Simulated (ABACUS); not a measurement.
**Run report: Nb, geometry relaxation (part 1 of 3)**

Nb (Im-3m, 1 atom in the cell), computed with Kohn-Sham DFT of a periodic cell, SCAN, SG15 ONCV 1.2 PBE, no spin polarisation (ABACUS 3.10.1).

The structure derives from an entry of the Crystallography Open Database.

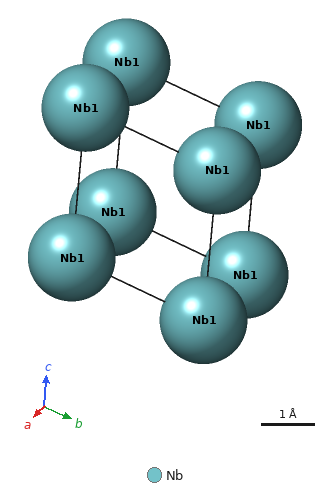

Fig. 1: The structure as given in the input (spheres-only view of the cell of the calculation, seen slightly off an axis; atoms are numbered from 1 in the order of the input).

Input file
```
INPUT_PARAMETERS
suffix              Nb
calculation         cell-relax
basis_type          lcao
pseudo_dir          ./
orbital_dir         ./
symmetry            1
dft_functional      scan
ecutwfc             100
pseudo_rcut         10
nspin               1
nbands              11
ks_solver           genelpa
smearing_method     fd
smearing_sigma      0.00367493
scf_thr             1e-07
scf_nmax            100
mixing_type         broyden
mixing_beta         0.7
cal_force           1
cal_stress          1
mixing_tau          1
out_mul             1
relax_nmax          60
force_thr_ev        0.01
relax_method        cg
out_stru            1
stress_thr          0.2
```

File STRU
```
ATOMIC_SPECIES
Nb 92.9064 Nb_ONCV_PBE-1.2.upf

NUMERICAL_ORBITAL
Nb_confined-atom_7au_3s2p2d1f.orb

LATTICE_CONSTANT
5.4462775076

LATTICE_VECTORS
-0.5773502692 0.5773502692 0.5773502692
0.5773502692 -0.5773502692 0.5773502692
0.5773502692 0.5773502692 -0.5773502692

ATOMIC_POSITIONS
Cartesian

Nb
0.0
1
0.0000000000 0.0000000000 0.0000000000 1 1 1
```

File KPT
```
K_POINTS
0
Gamma
8 8 8 0 0 0
```

Hardware: 4 threads of Intel Xeon (Sapphire Rapids), 16 GiB of memory available, shared host.

Launch command:
```bash
OMP_NUM_THREADS=1 mpirun -np 4 abacus > log
```

The program's output
```
ABACUS v3.10.1

               Atomic-orbital Based Ab-initio Computation at UStc

 ------------------------------------------------------------------------------------

 READING GENERAL INFORMATION
                           global_out_dir = OUT.Nb/
                           global_in_card = INPUT
                               pseudo_dir = ./
                              orbital_dir = ./
                                    DSIZE = 4
                                    GSIZE = 1

 READING UNITCELL INFORMATION
                                    ntype = 1
                  lattice constant (Bohr) = 5.44628
              lattice constant (Angstrom) = 2.88204

 READING ATOM TYPE 1
                               atom label = Nb
                      L=0, number of zeta = 3
                      L=1, number of zeta = 2
                      L=2, number of zeta = 2
                      L=3, number of zeta = 1
             number of atom for this type = 1

                        TOTAL ATOM NUMBER = 1
CARTESIAN COORDINATES ( UNIT =       5.446277507600 Bohr ).
    atom                   x                   y                   z     mag                  vx                  vy                  vz
tauc_Nb1            0.0000000000        0.0000000000        0.0000000000  0.0000        0.0000000000        0.0000000000        0.0000000000

                          Volume (Bohr^3) = 124.359
                             Volume (A^3) = 18.4281

 Lattice vectors: (Cartesian coordinate: in unit of a_0)
             -0.57735            +0.57735            +0.57735
             +0.57735            -0.57735            +0.57735
             +0.57735            +0.57735            -0.57735
 Reciprocal vectors: (Cartesian coordinate: in unit of 2 pi/a_0)
                   +0           +0.866025           +0.866025
            +0.866025                  +0           +0.866025
            +0.866025           +0.866025                  +0
 The esolver type has been set to : ksdft_lcao

                PAO radial cut off (Bohr) = 10

 Read in pseudopotential file is Nb_ONCV_PBE-1.2.upf
                     pseudopotential type = NC
          exchange-correlation functional = PBE
                 nonlocal core correction = 0
                        valence electrons = 13
                                     lmax = 2
                           number of zeta = 0
                     number of projectors = 6
                           L of projector = 0
                           L of projector = 0
                           L of projector = 1
                           L of projector = 1
                           L of projector = 2
                           L of projector = 2
 XC functional updated to : scan
          exchange-correlation functional = SCAN
     initial pseudo atomic orbital number = 0

 SETUP THE ELECTRONS NUMBER
            electron number of element Nb = 13
      total electron number of element Nb = 13
            AUTOSET number of electrons:  = 13
                           occupied bands = 7
                                   NLOCAL = 26
                                   NBANDS = 11
                                   NBANDS = 11
                                   NLOCAL = 26

%%%%%%%%%%%%%%%%%%%%%%%%%%%%%%%%%%%%%%%%%%%%%%%%%%%%%%%%%%%%%%%%%%%%%%%%%%%%%%%%%%%%%%%%%%%%%%%%%%%%%%%%%%
 Warning: the number of valence electrons in pseudopotential > 5 for Nb: [Kr] 4d4 5s1
 Pseudopotentials with additional electrons can yield (more) accurate outcomes, but may be less efficient.
 If you're confident that your chosen pseudopotential is appropriate, you can safely ignore this warning.
%%%%%%%%%%%%%%%%%%%%%%%%%%%%%%%%%%%%%%%%%%%%%%%%%%%%%%%%%%%%%%%%%%%%%%%%%%%%%%%%%%%%%%%%%%%%%%%%%%%%%%%%%%

 SETUP THE PLANE WAVE BASIS
 energy cutoff for charge/potential (unit:Ry) = 400
            fft grid for charge/potential = [ 36, 36, 36 ]
                        fft grid division = [ 3, 3, 3 ]
        big fft grid for charge/potential = [ 12, 12, 12 ]
                                     nbxx = 432
                                     nrxx = 11664

 SETUP PLANE WAVES FOR CHARGE/POTENTIAL
                    number of plane waves = 16757
                         number of sticks = 889

 PARALLEL PW FOR CHARGE/POTENTIAL
     PROC   COLUMNS(POT)             PW
        1            222           4190
        2            223           4189
        3            222           4189
        4            222           4189
 --------------- sum -------------------
        4            889          16757
                            number of |g| = 184
                                  max |g| = 300
                                  min |g| = 0

----------- Double Check Mixing Parameters Begin ------------
mixing_type: broyden
mixing_beta: 0.7
mixing_gg0: 1
mixing_gg0_min: 0.1
mixing_ndim: 8
----------- Double Check Mixing Parameters End ------------

 LATTICE VECTORS: (CARTESIAN COORDINATE: IN UNIT OF A0)
             -0.57735            +0.57735            +0.57735
             +0.57735            -0.57735            +0.57735
             +0.57735            +0.57735            -0.57735
                       right hand lattice = 1
                                   NORM_A = 1
                                   NORM_B = 1
                                   NORM_C = 1
                           ALPHA (DEGREE) = 109.471
                           BETA  (DEGREE) = 109.471
                           GAMMA (DEGREE) = 109.471

 The lattice vectors have been changed (STRU_SIMPLE.cif)

(for optimal symmetric configuration:)
                             BRAVAIS TYPE = 2
                     BRAVAIS LATTICE NAME = 02. Cubic I (body-centered)
                                    ibrav = 2
                                    IBRAV = 2
                                  BRAVAIS = BODY CENTERED CUBIC
                       LATTICE CONSTANT A = 1.1547
Original cell was already a primitive cell.
                        ROTATION MATRICES = 48
              PURE POINT GROUP OPERATIONS = 48
                   SPACE GROUP OPERATIONS = 48
                              POINT GROUP = O_h
               POINT GROUP IN SPACE GROUP = O_h

 SETUP K-POINTS
                                    nspin = 1
                   Input type of k points = Monkhorst-Pack(Gamma)
                                   nkstot = 512
                       right hand lattice = 1
(for reciprocal lattice: )
                             BRAVAIS TYPE = 3
                     BRAVAIS LATTICE NAME = 03. Cubic F (face-centered)
                                    ibrav = 3
                       right hand lattice = 1
(for k-lattice: )
                             BRAVAIS TYPE = 3
                     BRAVAIS LATTICE NAME = 03. Cubic F (face-centered)
                                    ibrav = 3
                       right hand lattice = 1
                        ROTATION MATRICES = 48
                               nkstot_ibz = 29
K-POINTS REDUCTION ACCORDING TO SYMMETRY
     IBZ    DIRECT_X    DIRECT_Y    DIRECT_Z  WEIGHT  ibz2bz
       1  0.00000000  0.00000000  0.00000000  0.0020       0
       2 -0.12500000  0.12500000  0.00000000  0.0234       1
       3 -0.25000000  0.25000000  0.00000000  0.0234       2
       4 -0.37500000  0.37500000  0.00000000  0.0234       3
       5  0.50000000  0.50000000  0.00000000  0.0117       4
       6 -0.25000000  0.12500000  0.12500000  0.0469       9
       7 -0.12500000  0.37500000 -0.25000000  0.0938      10
       8  0.50000000  0.37500000  0.12500000  0.0938      11
       9  0.50000000  0.25000000  0.25000000  0.0469      18
      10  0.37500000  0.37500000  0.25000000  0.0469      19
      11 -0.12500000  0.37500000 -0.12500000  0.0156      73
      12  0.50000000  0.25000000  0.12500000  0.0469      74
      13  0.37500000  0.37500000  0.12500000  0.0234      75
      14 -0.12500000  0.12500000  0.12500000  0.0117      79
      15  0.37500000  0.25000000  0.25000000  0.0469      82
      16 -0.25000000  0.12500000  0.25000000  0.0469      86
      17 -0.37500000  0.37500000  0.12500000  0.0469      93
      18 -0.37500000  0.25000000  0.25000000  0.0469      94
      19  0.50000000  0.50000000  0.12500000  0.0234     100
      20  0.50000000  0.37500000  0.25000000  0.0938     101
      21  0.37500000  0.37500000  0.37500000  0.0156     109
      22  0.25000000  0.25000000  0.25000000  0.0039     146
      23  0.25000000  0.25000000 -0.25000000  0.0117     150
      24 -0.37500000  0.37500000  0.25000000  0.0469     157
      25  0.50000000  0.50000000  0.25000000  0.0234     164
      26  0.50000000  0.37500000  0.37500000  0.0469     165
      27 -0.37500000  0.37500000  0.37500000  0.0117     221
      28  0.50000000  0.50000000  0.37500000  0.0234     228
      29  0.50000000  0.50000000  0.50000000  0.0020     292

                               nkstot now = 29
[... K-POINTS DIRECT COORDINATES: 29 rows ...]

           k-point number in this process = 29
       minimum distributed K point number = 29
[... stars of the k points ...]

[... K-POINTS CARTESIAN COORDINATES: 29 rows ...]

[... K-POINTS DIRECT COORDINATES: 29 rows ...]

 SETUP PLANE WAVES FOR WAVE FUNCTIONS
     energy cutoff for wavefunc (unit:Ry) = 100
              fft grid for wave functions = [ 36, 36, 36 ]
                    number of plane waves = 3367
                         number of sticks = 307

 PARALLEL PW FOR WAVE FUNCTIONS
     PROC   COLUMNS(POT)             PW
        1             77            842
        2             77            842
        3             77            842
        4             76            841
 --------------- sum -------------------
        4            307           3367

 SET NONLOCAL PSEUDOPOTENTIAL PROJECTORS
 max number of nonlocal projetors among all species is 6

 -------------------------------------------
 STEP OF RELAXATION : 1
 -------------------------------------------

 SETUP SEARCHING RADIUS FOR PROGRAM TO SEARCH ADJACENT ATOMS
                  longest orb rcut (Bohr) = 7
   longest nonlocal projector rcut (Bohr) = 1.68
                     search radius (Bohr) = 17.4
              searching radius is (Bohr)) = 17.4
         searching radius unit is (Bohr)) = 5.45
                         PeriodicBoundary = 1
                        Radius(unit:lat0) = 3.19
                                   glayer = [ 5, 5, 5 ]
                             glayer_minus = [ 4, 4, 4 ]

Find the coordinate range of the input atom(unit:lat0).
                                  min_tau = [ -6.93, -6.93, -6.93 ]
                                  max_tau = [ 6.93, 6.93, 6.93 ]
                                BoxNumber = [ 9, 9, 9 ]

 SETUP EXTENDED REAL SPACE GRID FOR GRID INTEGRATION
                          real space grid = [ 36, 36, 36 ]
                 big cell numbers in grid = [ 12, 12, 12 ]
             meshcell numbers in big cell = [ 3, 3, 3 ]
                        extended fft grid = [ 19, 19, 19 ]
                dimension of extened grid = [ 51, 51, 51 ]
                            UnitCellTotal = 125
              Atom number in sub-FFT-grid = 1
    Local orbitals number in sub-FFT-grid = 26
                                ParaV.nnr = 15041
                                 init_chg = atomic

 LCAO ALGORITHM --------------- ION=   1  ELEC=   1--------------------------------

 Density error is 0.0549224102415
----------------------------------------------------------
     Energy           Rydberg                 eV
----------------------------------------------------------
 E_KohnSham     -114.1381399657      -1552.9290626547
 E_Harris       -115.2339795637      -1567.8387252819
 E_Fermi        1.3106670707         17.8325403426
----------------------------------------------------------

 LCAO ALGORITHM --------------- ION=   1  ELEC=   2--------------------------------

 Density error is 0.0128533963558
----------------------------------------------------------
     Energy           Rydberg                 eV
----------------------------------------------------------
 E_KohnSham     -114.1645826801      -1553.2888342417
 E_Harris       -114.1070016867      -1552.5054046344
 E_Fermi        1.2731187905         17.3216697817
----------------------------------------------------------

 LCAO ALGORITHM --------------- ION=   1  ELEC=   3--------------------------------

 Density error is 0.00565031710995
----------------------------------------------------------
     Energy           Rydberg                 eV
----------------------------------------------------------
 E_KohnSham     -114.1662643607      -1553.3117146803
 E_Harris       -114.1586608855      -1553.2082640919
 E_Fermi        1.2718223256         17.3040304716
----------------------------------------------------------

 LCAO ALGORITHM --------------- ION=   1  ELEC=   4--------------------------------

 Density error is 0.000646494020499
----------------------------------------------------------
     Energy           Rydberg                 eV
----------------------------------------------------------
 E_KohnSham     -114.1663141678      -1553.3123923396
 E_Harris       -114.1557909128      -1553.1692161105
 E_Fermi        1.2721297410         17.3082130733
----------------------------------------------------------

 LCAO ALGORITHM --------------- ION=   1  ELEC=   5--------------------------------

 Density error is 0.00023219236703
----------------------------------------------------------
     Energy           Rydberg                 eV
----------------------------------------------------------
 E_KohnSham     -114.1663171690      -1553.3124331739
 E_Harris       -114.1705656010      -1553.3702360559
 E_Fermi        1.2724466653         17.3125250498
----------------------------------------------------------

 LCAO ALGORITHM --------------- ION=   1  ELEC=   6--------------------------------

 Density error is 2.38594294477e-05
----------------------------------------------------------
     Energy           Rydberg                 eV
----------------------------------------------------------
 E_KohnSham     -114.1663172735      -1553.3124345953
 E_Harris       -114.1665497292      -1553.3155973170
 E_Fermi        1.2723623109         17.3113773485
----------------------------------------------------------

 LCAO ALGORITHM --------------- ION=   1  ELEC=   7--------------------------------

 Density error is 1.16091760344e-05
----------------------------------------------------------
     Energy           Rydberg                 eV
----------------------------------------------------------
 E_KohnSham     -114.1663172763      -1553.3124346337
 E_Harris       -114.1664754516      -1553.3145867190
 E_Fermi        1.2723579683         17.3113182643
----------------------------------------------------------

 LCAO ALGORITHM --------------- ION=   1  ELEC=   8--------------------------------

 Density error is 7.31123444013e-07
----------------------------------------------------------
     Energy           Rydberg                 eV
----------------------------------------------------------
 E_KohnSham     -114.1663172755      -1553.3124346230
 E_Harris       -114.1663306864      -1553.3126170873
 E_Fermi        1.2723527394         17.3112471221
----------------------------------------------------------

 LCAO ALGORITHM --------------- ION=   1  ELEC=   9--------------------------------

 Density error is 1.37985367991e-07
----------------------------------------------------------
     Energy           Rydberg                 eV
```
